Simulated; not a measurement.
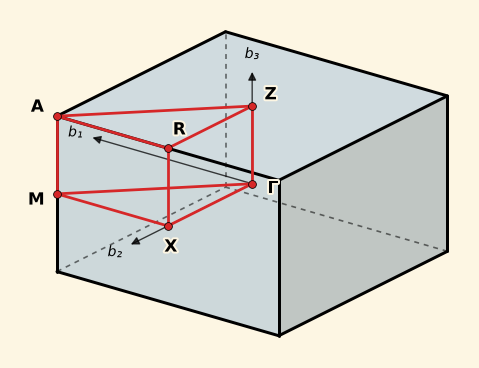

Crystal: BaHI, the end point of a relaxation with the program, DFT PBE, scalar-relativistic, plane waves, PAW. The first Brillouin zone and its special points. The drawing is computed from the coordinates (standard cell, symmetry found to 0.002 Å).

Space group No. 129, P4/nmm, origin choice 1; a = 4.741 Å, b = 4.741 Å, c = 7.862 Å, α = 90.00°, β = 90.00°, γ = 90.00°.

Labels and path follow the convention of Hinuma et al. (2017), as computed by seekpath; the arrows show the directions of the reciprocal primitive vectors b₁, b₂, b₃, in which coordinates are given; lengths include the factor 2π.

### List the special points with their coordinates and distances from Γ.

```tsv
point	k₁	k₂	k₃	length of k (1/Å)
Γ	0	0	0	0.000
Z	0	0	1/2	0.400
M	1/2	1/2	0	0.937
A	1/2	1/2	1/2	1.019
R	0	1/2	1/2	0.774
X	0	1/2	0	0.663
```

### What is the zone's volume?

(2π)³ over the primitive cell's volume of 176.74 Å³: 1.4 Å⁻³.

The PBE cell relaxation behind this (6 atoms in its input) took 18 s of wall time on 2 threads of Arm Neoverse V2, with a peak memory of 0.48 GiB. The host was shared with other jobs. The program was a development build.
